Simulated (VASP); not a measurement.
# Run report: Si, optical-spectrum calculation (part 1 of 3)

- system: Si (6 atoms in the cell)
- method: Kohn-Sham DFT of a periodic cell, PBEsol with D3, VASP PAW PBE potentials, recommended, no spin polarisation (VASP 6.6.1)

The structure derives from a Materials Project entry.

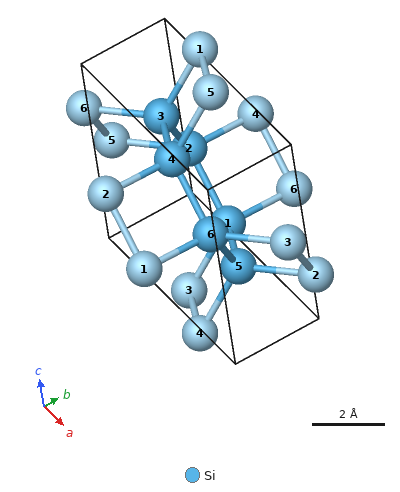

Fig. 1: The structure as given in the input (ball-and-stick view of the cell of the calculation, seen slightly off an axis; neighbours outside the cell are drawn fainter; atoms are numbered from 1 in the order of the input).

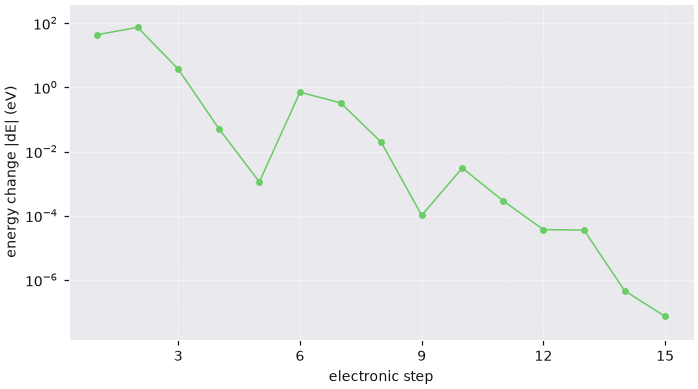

Fig. 2: Convergence of the self-consistent field: energy change |dE| against the electronic step. It takes 15 electronic steps. The density is held fixed in the first few steps, and dE rises again when its update begins.

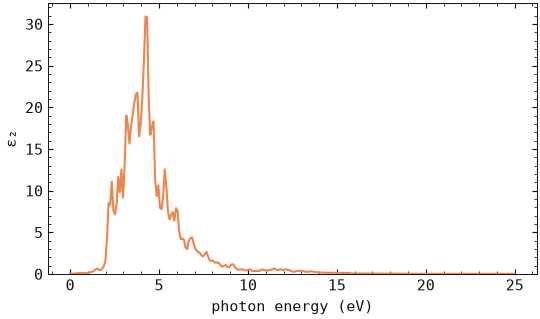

Fig. 3: Imaginary part of the dielectric function (first component that the program prints). The highest peak, 30.9, lies at 4.24 eV.

The input and output of the run follow.

INCAR:
```
SYSTEM = Si
PREC = Accurate ; ENCUT = 520
EDIFF = 1E-7 ; ISMEAR = 0
SIGMA = 0.05 ; LREAL = .FALSE.
LASPH = .TRUE. ; NELM = 80
ALGO = Normal ; ISIF = 2
LWAVE = .FALSE. ; LCHARG = .FALSE.
GGA = PS ; IVDW = 11
LOPTICS = .TRUE. ; NBANDS = 36
NEDOS = 1000 ; CSHIFT = 0.05
```

KPOINTS:
```
regular mesh
0
G
  6 6 6
  0 0 0
```

POSCAR:
```
Si
1.0
   -3.3360831900      3.3360831900      3.3360831900
    3.3360831900     -3.3360831900      3.3360831900
    3.3360831900      3.3360831900     -3.3360831900
Si
6
Direct
    0.5000000000      0.7500000000      0.2500000000
    0.2500000000      0.7500000000      0.5000000000
    0.2500000000      0.5000000000      0.7500000000
    0.5000000000      0.2500000000      0.7500000000
    0.7500000000      0.5000000000      0.2500000000
    0.7500000000      0.2500000000      0.5000000000
```

Run as:
```bash
cat potpaw_PBE.64/Si/POTCAR > POTCAR
mpirun -np 1 vasp_std > vasp.out
```

OSZICAR:
```
N       E                     dE             d eps       ncg     rms          rms(c)
DAV:   1     0.434144132632E+02    0.43414E+02   -0.84966E+03  1152   0.537E+02
DAV:   2    -0.302406544803E+02   -0.73655E+02   -0.68968E+02  1400   0.994E+01
DAV:   3    -0.339246639613E+02   -0.36840E+01   -0.36374E+01  1480   0.188E+01
DAV:   4    -0.339764426795E+02   -0.51779E-01   -0.51756E-01  1424   0.266E+00
DAV:   5    -0.339775717382E+02   -0.11291E-02   -0.11290E-02  1428   0.385E-01    0.856E+00
DAV:   6    -0.332734163622E+02    0.70416E+00   -0.23562E-01  1312   0.140E+00    0.509E+00
DAV:   7    -0.329453119758E+02    0.32810E+00   -0.49898E-01  1344   0.203E+00    0.470E-01
DAV:   8    -0.329650008868E+02   -0.19689E-01   -0.68231E-02  1248   0.742E-01    0.258E-01
DAV:   9    -0.329648982667E+02    0.10262E-03   -0.22896E-03  1424   0.157E-01    0.219E-01
DAV:  10    -0.329679679392E+02   -0.30697E-02   -0.17857E-03  1256   0.110E-01    0.131E-01
DAV:  11    -0.329682619364E+02   -0.29400E-03   -0.30467E-04  1380   0.486E-02    0.443E-02
DAV:  12    -0.329682988218E+02   -0.36885E-04   -0.25473E-05  1320   0.153E-02    0.187E-02
DAV:  13    -0.329683344768E+02   -0.35655E-04   -0.33173E-05  1252   0.143E-02    0.165E-03
DAV:  14    -0.329683349382E+02   -0.46133E-06   -0.10811E-06  1484   0.333E-03    0.191E-03
DAV:  15    -0.329683348655E+02    0.72705E-07   -0.19445E-07  1228   0.136E-03
   1 F= -.33522133E+02 E0= -.33521656E+02  d E =-.954406E-03
 imaginary and real dielectric function
```

Parts of OUTCAR:
```
SYSTEM = Si
   PREC = Accurate
   ENCUT = 520
   EDIFF = 1E-7
   ISMEAR = 0
   LREAL = .FALSE.
   LASPH = .TRUE.
   NELM = 80
   ISIF = 2
   GGA = PS
   IVDW = 11
 IVDW          = 11
 VDW_S6        =  1.00000000  s6, scaling of the dipole-dipole dispersion
 VDW_S8        =  0.61199999  s8, scaling of the dipole-quadrupole dispersion
 VDW_RADIUS    = 50.20216178  two-body interaction cutoff (in Angstroms)
 VDW_CNRADIUS  = 21.16708996  CN, coordination number cutoff (in Angstroms)

 ion  position               nearest neighbor table
   1  0.500  0.750  0.250-   2 2.36   5 2.36   6 2.36   3 2.36
   2  0.250  0.750  0.500-   1 2.36   3 2.36   4 2.36   5 2.36
   3  0.250  0.500  0.750-   1 2.36   2 2.36   4 2.36   6 2.36
   4  0.500  0.250  0.750-   3 2.36   5 2.36   6 2.36   2 2.36
   5  0.750  0.500  0.250-   1 2.36   2 2.36   6 2.36   4 2.36
   6  0.750  0.250  0.500-   3 2.36   4 2.36   5 2.36   1 2.36

  LATTYP: Found a body centered cubic cell.
 ALAT       =     6.6721663800

  Lattice vectors:

 A1 = (  -3.3360831900,   3.3360831900,   3.3360831900)
 A2 = (   3.3360831900,  -3.3360831900,   3.3360831900)
 A3 = (   3.3360831900,   3.3360831900,  -3.3360831900)

Analysis of symmetry for initial positions (statically):
=====================================================================
 Subroutine PRICEL returns:
 Original cell was already a primitive cell.

 Routine SETGRP: Setting up the symmetry group for a
 body centered cubic supercell.

 Subroutine GETGRP returns: Found 48 space group operations
 (whereof 48 operations were pure point group operations)
 out of a pool of 48 trial point group operations.

The static configuration has the point symmetry O_h .

Analysis of symmetry for dynamics (positions and initial velocities):
=====================================================================
 Subroutine PRICEL returns:
 Original cell was already a primitive cell.

 Routine SETGRP: Setting up the symmetry group for a
 body centered cubic supercell.

 Subroutine GETGRP returns: Found 48 space group operations
 (whereof 48 operations were pure point group operations)
 out of a pool of 48 trial point group operations.

The dynamic configuration has the point symmetry O_h .

 Subroutine INISYM returns: Found 48 space group operations
 (whereof 48 operations are pure point group operations),
 and found     1 'primitive' translations

----------------------------------------------------------------------------------------

                                     Primitive cell

  volume of cell :     148.5151

  direct lattice vectors                    reciprocal lattice vectors
    -3.336083190  3.336083190  3.336083190     0.000000000  0.149876358  0.149876358
     3.336083190 -3.336083190  3.336083190     0.149876358  0.000000000  0.149876358
     3.336083190  3.336083190 -3.336083190     0.149876358  0.149876358  0.000000000

  length of vectors
     5.778265583  5.778265583  5.778265583     0.211957179  0.211957179  0.211957179

  position of ions in fractional coordinates (direct lattice)
     0.500000000  0.750000000  0.250000000
     0.250000000  0.750000000  0.500000000
     0.250000000  0.500000000  0.750000000
     0.500000000  0.250000000  0.750000000
     0.750000000  0.500000000  0.250000000
     0.750000000  0.250000000  0.500000000

  ion indices of the primitive-cell ions
   primitive index   ion index
                 1           1
                 2           2
                 3           3
                 4           4
                 5           5
                 6           6

----------------------------------------------------------------------------------------

 KPOINTS: regular mesh

Automatic generation of k-mesh.
 Grid dimensions read from file:
 generate k-points for:    6    6    6

 Generating k-lattice:

  Cartesian coordinates                     Fractional coordinates (reciprocal lattice)
     0.000000000  0.024979393  0.024979393     0.166666667  0.000000000  0.000000000
     0.024979393  0.000000000  0.024979393     0.000000000  0.166666667  0.000000000
     0.024979393  0.024979393  0.000000000     0.000000000  0.000000000  0.166666667

  Length of vectors
     0.035326196  0.035326196  0.035326196

  Shift w.r.t. Gamma in fractional coordinates (k-lattice)
     0.000000000  0.000000000  0.000000000

 Subroutine IBZKPT returns following result:
 ===========================================

 Found     16 irreducible k-points:

 Following reciprocal coordinates:
            Coordinates               Weight
  0.000000  0.000000  0.000000      1.000000
  0.166667  0.000000  0.000000     12.000000
  0.333333  0.000000  0.000000     12.000000
  0.500000  0.000000  0.000000      6.000000
  0.166667  0.166667  0.000000     24.000000
  0.333333  0.166667 -0.000000     48.000000
  0.333333  0.333333  0.000000      8.000000
  0.166667  0.166667  0.166667      8.000000
  0.333333  0.166667  0.166667     12.000000
 -0.166667  0.166667  0.166667      6.000000
 -0.333333  0.333333  0.166667     24.000000
  0.500000  0.500000  0.166667     12.000000
 -0.333333  0.500000  0.166667     24.000000
 -0.333333  0.333333  0.333333      6.000000
  0.500000  0.500000  0.333333     12.000000
  0.500000  0.500000  0.500000      1.000000
   k-points           NKPTS =     16   k-points in BZ     NKDIM =     16   number of bands    NBANDS=     36
   number of dos      NEDOS =   1000   number of ions     NIONS =      6
   total plane-waves  NPLWV = 110592
   dimension x,y,z NGX =    48 NGY =   48 NGZ =   48
   dimension x,y,z NGXF=    96 NGYF=   96 NGZF=   96
   ions per type =               6
   NGX,Y,Z   is equivalent  to a cutoff of  13.81, 13.81, 13.81 a.u.
   NGXF,Y,Z  is equivalent  to a cutoff of  27.62, 27.62, 27.62 a.u.
 SYSTEM =  Si
   PREC   = accura    normal or accurate (medium, high low for compatibility)
   ISTART =      0    job   : 0-new  1-cont  2-samecut
   ICHARG =      2    charge: 1-file 2-atom 10-const
   ISPIN  =      1    spin polarized calculation?
   LNONCOLLINEAR =      F non collinear calculations
   LSORBIT =      F    spin-orbit coupling
   LASPH  =      T    aspherical Exc in radial PAW
   ENCUT  =  520.0 eV  38.22 Ry    6.18 a.u.  10.74 10.74 10.74*2*pi/ulx,y,z
   NELM   =     80;   NELMIN=  2; NELMDL= -5     # of ELM steps
   EDIFF  = 0.1E-06   stopping-criterion for ELM
   LREAL  =      F    real-space projection
   EDIFFG = 0.1E-05   stopping-criterion for IOM
   NSW    =      0    number of steps for IOM
   IBRION =     -1    ionic relax: 0-MD 1-quasi-New 2-CG
   NFREE  =      0    steps in history (QN), initial steepest desc. (CG)
   ISIF   =      2    stress and relaxation
   ISYM   =      2    0-nonsym 1-usesym 2-fastsym
   POTIM  = 0.5000    time-step for ionic-motion
   TEBEG  =    0.0;   TEEND  =   0.0 temperature during run
   PSTRESS=    0.0 pullay stress
   NELECT =      24.0000    total number of electrons
   NUPDOWN=      -1.0000    fix difference up-down
   EMIN   =  10.00;   EMAX   =-10.00  energy-range for DOS
   EFERMI =   0.00;   METHOD = LEGACY
   ISMEAR =     0;   SIGMA  =   0.05  broadening in eV -4-tet -1-fermi 0-gaus
   EFERMI_NEDOS =   21; number of points for ismear=-14 and -15
   IALGO  =     38    algorithm
   IMIX   =      4    mixing-type and parameters
     AMIX     =   0.40;   BMIX     =  1.00
     AMIX_MAG =   1.60;   BMIX_MAG =  1.00
  volume/ion in A,a.u.               =      24.75       167.04
  Fermi-wavevector in a.u.,A,eV,Ry     =   0.891706  1.685080 10.818532  0.795140
  Thomas-Fermi vector in A             =   2.013561
   LORBIT       =      0    0 simple, 1 ext, 2 COOP (PROOUT), +10 PAW based schemes
   GGA     = PS    functional components
   LHFCALC =     F    Hartree Fock is set to
   AEXX    =    0.0000 exact exchange contribution
   IVDW    =    11    specifies the selected vdW correction
   LEPSILON=     F    determine dielectric tensor
   LRPA    =     F    only Hartree local field effects (RPA)
 non-spin polarized calculation
 Gauss-broadening in eV      SIGMA  =   0.05
  energy-cutoff  :      520.00
  volume of cell :      148.52
 maximum number of plane-waves:      4034
 NGX is ok and might be reduce to    48
   NGX = 21   NGY = 21   NGZ = 21

 number of electron      23.9999999 magnetization

 Free energy of the ion-electron system (eV)
  ---------------------------------------------------
  ext. energy  EPLUGINS =         0.00000000
  ---------------------------------------------------
  free energy    TOTEN  =       -32.96833487 eV

  energy without entropy =      -32.96738046  energy(sigma->0) =      -32.96785766

 E-fermi :   3.9803     XC(G=0):  -8.2749     alpha+bet : -9.6897

 val. band max:        3.9735184687   @ k =   0.5000   0.5000   0.5000
 cond. band min:       4.0085334135   @ k =  -0.3333   0.3333   0.3333
 fundamental gap:      0.0350149448
 Fermi energy:         3.9802806915

 k-point     1 :       0.0000    0.0000    0.0000
  band No.  band energies     occupation
      1      -7.8357      2.00000
      2      -3.2984      2.00000
      3      -3.2984      2.00000
      4      -3.1480      2.00000
      5      -3.1480      2.00000
      6      -3.1480      2.00000
      7       1.0626      2.00000
      8       1.0626      2.00000
      9       1.0626      2.00000
     10       1.8522      2.00000
     11       1.8522      2.00000
     12       1.8522      2.00000
     13       5.9479      0.00000
     14       5.9479      0.00000
     15       5.9479      0.00000
     16       6.3908      0.00000
     17       6.8055      0.00000
     18       6.8055      0.00000
     19      10.1769      0.00000
     20      10.7122      0.00000
     21      10.7122      0.00000
     22      10.7122      0.00000
     23      11.6251      0.00000
     24      11.6251      0.00000

 k-point     2 :       0.1667    0.0000    0.0000
  band No.  band energies     occupation
      1      -7.6972      2.00000
      2      -4.4334      2.00000
      3      -3.8455      2.00000
      4      -3.2328      2.00000
      5      -2.4147      2.00000
      6      -2.0107      2.00000
      7       0.7333      2.00000
      8       0.8189      2.00000
      9       1.3863      2.00000
     10       1.7322      2.00000
     11       2.0201      2.00000
     12       2.3169      2.00000
     13       5.1003      0.00000
     14       5.4171      0.00000
     15       6.0906      0.00000
     16       6.7765      0.00000
     17       7.4781      0.00000
     18       8.0540      0.00000
     19       9.4004      0.00000
     20       9.7814      0.00000
     21       9.9175      0.00000
     22       9.9607      0.00000
     23      10.6348      0.00000
     24      11.1121      0.00000

 k-point     3 :       0.3333    0.0000    0.0000
  band No.  band energies     occupation
      1      -7.3012      2.00000
      2      -5.5121      2.00000
      3      -4.2303      2.00000
      4      -3.3838      2.00000
      5      -1.5272      2.00000
      6      -0.9345      2.00000
      7       0.3811      2.00000
      8       0.4262      2.00000
      9       1.2127      2.00000
     10       2.0292      2.00000
     11       2.1462      2.00000
     12       2.9713      2.00000
     13       4.8363      0.00000
     14       5.3810      0.00000
     15       6.4901      0.00000
     16       7.3193      0.00000
     17       7.5478      0.00000
     18       7.7781      0.00000
     19       8.0537      0.00000
     20       8.7090      0.00000
     21       8.8499      0.00000
     22      10.3838      0.00000
     23      10.5681      0.00000
     24      11.2389      0.00000

 k-point     4 :       0.5000    0.0000    0.0000
  band No.  band energies     occupation
      1      -6.8900      2.00000
      2      -6.1578      2.00000
      3      -4.3612      2.00000
      4      -3.4521      2.00000
      5      -0.9793      2.00000
      6      -0.2698      2.00000
      7       0.0785      2.00000
      8       0.2545      2.00000
      9       0.7270      2.00000
     10       1.8715      2.00000
     11       2.6449      2.00000
     12       3.2694      2.00000
     13       5.0739      0.00000
     14       6.2130      0.00000
     15       6.5647      0.00000
     16       6.6841      0.00000
     17       6.8588      0.00000
     18       6.9834      0.00000
     19       7.5799      0.00000
     20       8.0358      0.00000
     21      10.2508      0.00000
     22      10.4752      0.00000
     23      11.2070      0.00000
     24      11.2984      0.00000

 k-point     5 :       0.1667    0.1667    0.0000
  band No.  band energies     occupation
      1      -7.4276      2.00000
      2      -5.1531      2.00000
      3      -4.4500      2.00000
      4      -2.9018      2.00000
      5      -2.1795      2.00000
      6      -1.0018      2.00000
      7       0.1938      2.00000
      8       1.0732      2.00000
      9       1.0976      2.00000
     10       1.8478      2.00000
     11       2.4230      2.00000
     12       2.4911      2.00000
     13       4.7396      0.00000
     14       5.6280      0.00000
     15       5.9081      0.00000
     16       7.5521      0.00000
     17       7.8377      0.00000
     18       7.9619      0.00000
     19       8.4250      0.00000
     20       9.1599      0.00000
     21       9.2893      0.00000
     22       9.9217      0.00000
     23      10.2850      0.00000
     24      10.3906      0.00000

 [... the levels of 10 k-points are left out ...]

 k-point    16 :       0.5000    0.5000    0.5000
  band No.  band energies     occupation
      1      -6.3083      2.00000
      2      -6.3083      2.00000
      3      -3.8142      2.00000
      4      -3.8142      2.00000
      5      -3.8142      2.00000
      6      -1.6728      2.00000
      7       2.1232      2.00000
      8       2.1232      2.00000
      9       2.1232      2.00000
     10       3.9735      1.15168
     11       3.9735      1.15168
     12       3.9735      1.15168
     13       4.2494      0.00000
     14       4.2494      0.00000
     15       4.2494      0.00000
     16       6.8216      0.00000
     17       7.1840      0.00000
     18       7.4701      0.00000
     19       8.1749      0.00000
     20       8.1749      0.00000
     21       8.7625      0.00000
     22       8.7625      0.00000
     23       8.7625      0.00000
     24      10.4170      0.00000
 [bands above 24 left out]

------------------------ aborting loop because EDIFF is reached ----------------------------------------

 Edisp (eV)   -0.55380

 E8    (eV) :    -0.2904
```

The VASP run behind this (6 atoms in its input) took 64 s (wall time) on one MPI rank of Intel Xeon Platinum 8488C (Sapphire Rapids). The host was shared with other jobs.
